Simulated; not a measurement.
**Single-point calculation, with input and output: Zr3S2**

The run: single-point calculation of Zr3S2 (5 atoms in the cell). Method and program: DFT, PBE, plane waves, PAW, no spin polarisation.

The structure comes from a database or a generator, so it may or may not be a known phase. Some settings of this run were made unusual or wrong on purpose.

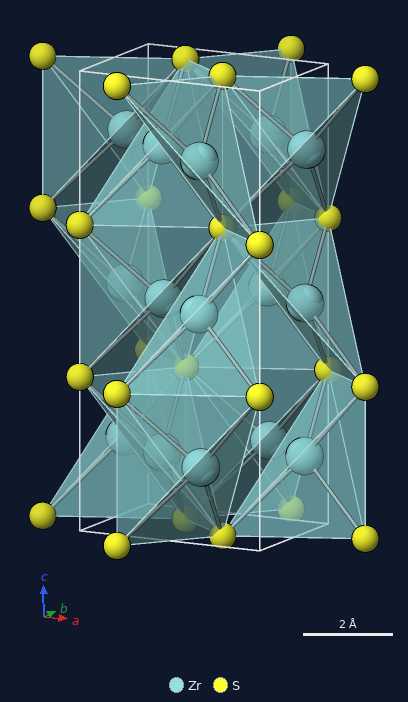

The structure (polyhedral view of the cell 3 times as large as that of the calculation, set on its symmetry axes, seen slightly off an axis; polyhedra are completed across the faces of the cell).

## Input
```yaml
crystal:
  lattice:
    - [2.8951205757, 1.6714986437, 3.4804180565]
    - [-2.8951205757, 1.6714986437, 3.4804180565]
    - [0.0, -3.3429972875, 3.4804180565]
  atoms:
    - { symbol: Zr, position: [0.1620778883, 0.8379221117, 0.5] }
    - { symbol: Zr, position: [0.5, 0.1620778883, 0.8379221117] }
    - { symbol: Zr, position: [0.8379221117, 0.5, 0.1620778883] }
    - { symbol: S, position: [0.3347879769, 0.3347879769, 0.3347879769] }
    - { symbol: S, position: [0.6652120231, 0.6652120231, 0.6652120231] }
basis:
  ecutwfc: 420
kpoints:
  mp_grid: { grid: [1, 1, 1] }
hamiltonian:
  xc: pbe
scf:
  occupations: { method: gaussian, width: 0.1 }
  max_iter: 100
output:
  forces: true
  eigenvalues: true
  stress: true
```

Command:
```bash
dft run input.yaml --threads 1 --pin off --max-ram 2560MiB --backend cpu --events-out ev --progress --plain --runs-dir out
```

## The program's output
```
Engine: dft, x86_64-unknown-linux-gnu
Pseudopotentials: kind: paw
Pseudopotential: Zr, paw, valence charge 12, recommended cutoff 420 eV (normal), Zr.paw
Pseudopotential: S, paw, valence charge 6, recommended cutoff 420 eV (normal), S.paw
Functional definition: PBE
  parameter kappa = 0.804
  parameter beta = 0.06672455060314922
  exchange = pbe_x(kappa = kappa, mu = beta*pi^2/3)
  correlation = pbe_c(beta = beta)
Crystal: 5 atoms, lattice volume = 101.054 Å³
Basis set: ecut = 420 eV, 1949 PW (Γ), exchange–correlation on 72×72×72 points (8 copies of the dense FFT grid, shifted against one another)
Bands: 29, of which v1, the nominal top of the filled ones, is band 24 counted from 1 (23 counted from 0)
Symmetry: 6 space group operations
Space group: R32 (ITA 155), of the structure as read, at distance tolerance 4.7e-5 Å
k-points: 1
Non-local potential: Zr, projectors of the file, l = 0: 3, l = 1: 2, l = 2: 2, l = 3: 2
Non-local potential: S, projectors of the file, l = 0: 2, l = 1: 2, l = 2: 2
PAW form: soft (Blöchl's): semilocal exchange-correlation on the pseudo side does not see the compensation charge
PAW one-centre angular grid: Zr, 590 points (default); XC on 64 Gauss nodes
PAW one-centre angular grid: S, 110 points (default); XC on 64 Gauss nodes
Initial density: superposition of atomic densities (neutral atoms: chi_scale 0, normalization atom), corrected by the library's trained network
Initial wavefunctions: pseudopotential atomic-orbital guess
Functional: x = pbe(κ = 0.804, μ = 0.2195149727645171), c = pbe(β = 0.06672455060314922)
SCF iter   1: F=—  HF=-14360.982977 eV  |F-HF|=—  |Δ(HF+E_count)|=         —  Δρ=2.65e-2  dr2=4.82e-1  ethr=1.77e-3  ⟨swp⟩=5.0  Hψ=120  notcnv=0
preconditioner: auto → Resta (q_TF=auto, 2.410 Å⁻¹)  ε∞=7.5  [insulator: Δε(μ)=0.600 eV  Ē_g=7.116 eV  σ=0.100 eV  W_gap=1.00  n_scr=20 (ndim 8)  ℏωp=18.1 eV  f_vac=0.000  D(μ)=0.01/eV (n_scr^D=0)  ε∞_Penn≈7.5]
SCF iter   2: F=—  HF=-14360.935838 eV  |F-HF|=—  |Δ(HF+E_count)|=   4.71e-2  Δρ=1.58e-2  dr2=1.81e-1  ethr=1.01e-3  ⟨swp⟩=1.0  Hψ=37  notcnv=0
SCF iter   3: F=—  HF=-14360.918918 eV  |F-HF|=—  |Δ(HF+E_count)|=   1.69e-2  Δρ=2.01e-3  dr2=3.15e-3  ethr=3.78e-4  ⟨swp⟩=3.0  Hψ=57  notcnv=0
SCF iter   4: F=—  HF=-14360.919115 eV  |F-HF|=—  |Δ(HF+E_count)|=   1.97e-4  Δρ=3.62e-4  dr2=8.54e-5  ethr=6.57e-6  ⟨swp⟩=3.0  Hψ=55  notcnv=0
SCF iter   5: F=—  HF=-14360.919064 eV  |F-HF|=—  |Δ(HF+E_count)|=   5.10e-5  Δρ=9.06e-5  dr2=1.02e-5  ethr=1.78e-7  ⟨swp⟩=3.0  Hψ=57  notcnv=0
SCF iter   6: F=—  HF=-14360.919064 eV  |F-HF|=—  |Δ(HF+E_count)|=   5.90e-7  Δρ=2.07e-5  dr2=5.73e-7  ethr=2.13e-8  ⟨swp⟩=3.0  Hψ=50  notcnv=0
SCF iter   7: F=-14360.919064 eV  HF=-14360.919064 eV  |F-HF|=7.06e-9  |Δ(HF+E_count)|=   2.26e-8  Δρ=5.48e-6  dr2=3.69e-8  ethr=2.08e-10  ⟨swp⟩=5.0  Hψ=119  notcnv=0
SCF 1 converged in 7 iterations: F = -14360.919064 eV  dr2 = 3.69e-8
  greatest PAW one-centre occupation: 0.995 electrons in one spin orbital (limit 2), on the Zr atom at site 2 (counted from 0), in its partial waves of l = 0
```

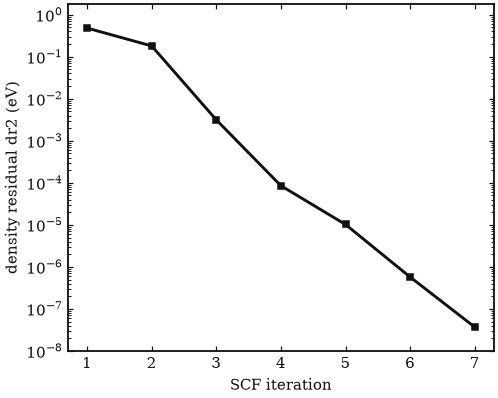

Convergence of the self-consistent field: density residual dr2 against the SCF iteration. The residual falls at every step.

```
SCF converged after 7 iterations
Free energy (F): -14360.919064 eV
Harris-Foulkes:  -14360.919064 eV  (|F-HF|=7.06e-9)
Internal energy: -14360.918706 eV  (E = F + TS)
E sigma→0 (E₀):  -14360.918885 eV
Entropy (-TS):   -0.000359 eV (-0.072 meV/atom)
Fermi energy:    13.327140 eV
--- Per-component energies (eV) ---
  E_band       = -294.103670
  E_kinetic    = 1220.683592
  E_local      = -2241.963859  (includes V_loc(G=0)·N_el)
  E_nonlocal   = 293.217315
  E_hartree    = 718.612692
  E_xc         = -682.898850
  E_vxc        = -752.806009  (∫ρ·V_xc dr)
  E_paw        = -10062.454126  (= ΣΔE_a)
  E_vpaw       = -250.464051  (= ΣTr[D̂ρ^β])
  E_aug_tail   = 0.000078  (compensation charges beyond the density's cutoff)
  E_ewald      = -3606.115548
  E_smearing   = -0.000359  (= −TS)
  E_closure    = -0.000000  (closes the sum)
  Σ components = -14360.919064   (vs F -14360.919064, Δ=0.00e0)
--- Forces (eV/Å), atoms counted from 1 ---
  atom   1  Zr    -1.70625081    -0.00000000    -0.00000000
  atom   2  Zr     0.85312541    -1.47765655    -0.00000000
  atom   3  Zr     0.85312541     1.47765655     0.00000000
  atom   4  S      0.00000000     0.00000000    -1.27849387
  atom   5  S      0.00000000    -0.00000000     1.27849387
  max |Σ_I F_I| component: 2.22e-16 eV/Å
--- Stress (GPa, compression-positive) ---
        3.156533       0.000000      -0.000000
        0.000000       3.156533       0.000000
       -0.000000       0.000000      -3.985840
  P = ⅓ Tr σ = 0.7757 GPa (7.757 kbar)
--- Band table (eV) ---
  k-point 0: bands = ["-36.2941", "-36.2143", "-36.2143", "-14.5502", "-14.5502", "-14.4668", "-14.3737", "-14.3454", "-14.3251", "-14.3251", "-13.9947", "-13.9947", "-2.2940", "-1.0897", "6.7797", "6.7797", "7.1690", "8.5362", "8.6286", "8.6286", "10.3289", "10.9828", "13.0733", "13.0733", "13.5810", "13.5810", "14.9512", "15.5632", "15.5632"]
```

## What the run reported

| quantity | value |
| --- | --- |
| outcome | converged |
| space group (tolerance 0.01 Å) | R32 (155) |
| electrons treated | 48 |
| free energy | −14360.9191 eV |
| Fermi energy | 13.327 eV |
| gap on the k-point mesh | 0.51 eV |
| pressure | 0.78 GPa |
| largest force (length of the vector) | 1.706 eV/Å |
| hardware | 1 thread of Intel Xeon @ 2.70GHz, 189 GiB of memory available, shared host |
| wall time | 0.88 s |
| peak memory | 0.32 GiB |

## Diagnosis

The input was spoiled on purpose: one k-point for a small cell (`kpoints.mp_grid.grid`). One point cannot sample the zone of a small cell. The run converged all the same; its numbers are those of the faulty input and shouldn't be used.
